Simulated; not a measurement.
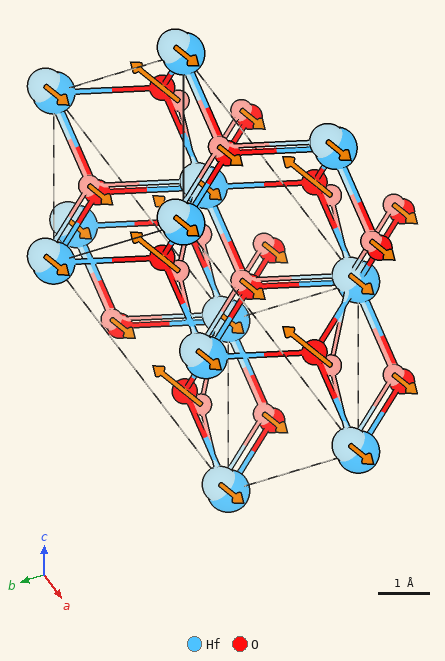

This is a relaxation of crystalline HfO$_{2}$ (set up in P1). The starting structure is drawn faded, the final one solid; orange arrows show the displacements, magnified 3 times.

The picture is a ball-and-stick view of the conventional cell (2 times the calculation's cell), seen from a free direction. Lengths and directions refer to the drawn axes.

Method: DFT r2SCAN, scalar-relativistic, plane waves, PAW.

Input
```yaml
crystal:
  lattice:
    - [0.0, 2.529160986, 2.529160986]
    - [2.529160986, 0.0, 2.529160986]
    - [2.529160986, 2.529160986, 0.0]
  atoms:
    - { symbol: Hf, position: [0.0693769002, -0.0466933257, -0.0468385341] }
    - { symbol: O, position: [0.3193769002, 0.2033066743, 0.2031614659] }
    - { symbol: O, position: [0.6112461997, 0.8433866514, 0.8436770682] }
basis:
  ecutwfc: 500
kpoints:
  mp_grid: { grid: [8, 8, 8] }
hamiltonian:
  xc: r2scan
scf:
  occupations: { method: gaussian, width: 0.05 }
output:
  forces: true
  stress: true
  eigenvalues: true
relax:
  adjacent_minimum: "off"
  f_tol: 0.01
  max_steps: 80
  cell: { stress_tol: 0.1 }
```

Launched with:
```bash
dft run input.yaml --threads 1 --pin off --max-ram 2560MiB --backend cpu --events-out ev --progress --plain --runs-dir out
```

Question: Describe the change and its energy.

Answer: The atom that moves furthest is O3 (0.50 Å along [−2 0 −1]). Largest moves by element: O 0.50 Å, Hf 0.25 Å. The cell doesn't change. Near-neighbour distances that change, for instance: O2–O3 1.836 → 2.529 Å, Hf1–O3 1.642 → 2.190 Å, Hf1–O3 (another image) 2.675 → 2.190 Å, Hf1–O3 (another image) 2.105 → 2.190 Å. New near contacts form: Hf1–O3 (2.67 → 2.19 Å), Hf1–O3 (2.68 → 2.19 Å). Bond angles that change, for instance: Hf1–O3–Hf1 145.0° → 109.5°, O3–Hf1–O3 145.0° → 109.5°, O2–Hf1–O3 160.0° → 180.0°. The space group (tolerance 0.01 Å) goes from Cm (No. 8) to Fm-3m (No. 225). Over 6 accepted moves (8 points after the start) the energy falls by 1647 meV per atom. Largest force component: 13 eV/Å at the start, under 0.0001 eV/Å at the end. The pressure goes from 61.65 to 0.00 GPa. At 2 points the geometry stayed and the basis and grid were re-selected for the new cell (energy shift of less than 0.05 meV per atom at most each time). The run took 8.8 min on 1 thread of AMD EPYC (Zen 3) (shared host), peak memory 0.65 GiB.
